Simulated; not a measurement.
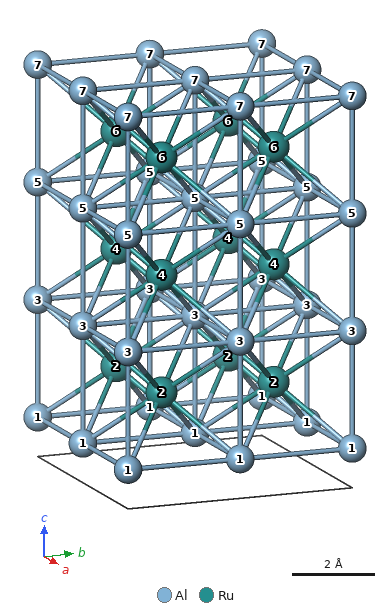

This is a (1 0 0) slab of AlRu as cut from the relaxed bulk. The picture is a ball-and-stick view of the 2 × 2 repeat of the cell, outlined in the plane, without the vacuum, seen slightly off an axis.

Level of theory: DFT r2SCAN, scalar-relativistic, plane waves, PAW. Set-up: plane-wave cutoff 500 eV; occupations gaussian; smearing width 0.1 eV; no spin polarisation. The k-mesh is chosen for each cell (12×12×12, 12×12×1).

Change: The atoms of the slab are relaxed at the bulk's in-plane cell.

Input
```yaml
crystal:
  lattice:
    - [2.9826244061, 0.0, 0.0]
    - [0.0, 2.9826244061, 0.0]
    - [0.0, 0.0, 23.9478732184]
  atoms:
    - { symbol: Al, position: [0.0, 0.0, 0.3131802115] }
    - { symbol: Ru, position: [0.5, 0.5, 0.3754534743] }
    - { symbol: Al, position: [0.0, 0.0, 0.4377267372] }
    - { symbol: Ru, position: [0.5, 0.5, 0.5] }
    - { symbol: Al, position: [0.0, 0.0, 0.5622732628] }
    - { symbol: Ru, position: [0.5, 0.5, 0.6245465257] }
    - { symbol: Al, position: [0.0, 0.0, 0.6868197885] }
basis:
  ecutwfc: 500
kpoints:
  mp_grid: { grid: [12, 12, 1] }
hamiltonian:
  xc: r2scan
scf:
  occupations: { method: gaussian, width: 0.1 }
output:
  forces: true
  eigenvalues: true
relax:
  adjacent_minimum: "off"
  f_tol: 0.02
  max_steps: 60
efield:
  axis: 3
  dipole_correction: true
  ramp_width: 0.04
```

Run as
```bash
dft run input.yaml --threads 1 --pin off --max-ram 2560MiB --backend cpu --events-out ev --progress --plain --runs-dir out
```

What does the calculation give for the changed structure?

The slab isn't stoichiometric; relaxing it gains 0.468 J/m². The top spacing, between the Al and Ru planes, goes from 1.49 to 1.22 Å (−18.1 %), the bottom one (Al to Ru) from 1.49 to 1.22 Å (−18.1 %). The work function of the top face goes from 3.21 to 3.18 eV. The lattice vectors keep their values. The largest moves relative to the structure's centre, 0.22 Å, are those of Al1 and Al7. Al7 goes along the normal (−c). Largest moves by element: Al 0.22 Å, Ru 0.05 Å. Near-neighbour distances before and after: Al–Al 2.983 → 2.786 to 2.983 Å, Al–Ru 2.583 → 2.437 to 2.627 Å.

Drawn alike, the variant:

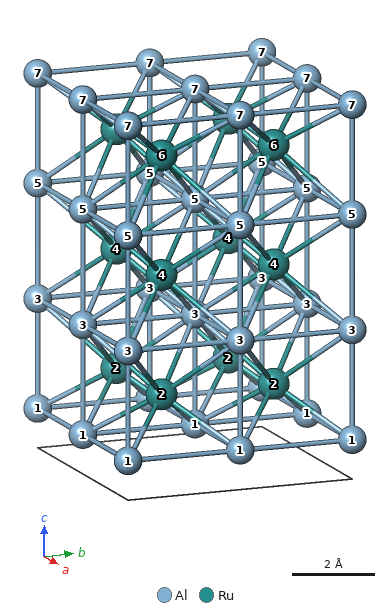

Wall time of the runs, where recorded: r2SCAN single point (2 runs, 2 to 7 atoms), 9.7 s to 2.1 min each; r2SCAN relaxation (7 atoms), 7.5 min. They ran on one thread of Intel Xeon at 2.5 GHz (Skylake/Cascade Lake). This isn't a like-for-like benchmark. The hosts were shared, and the program was a development build.
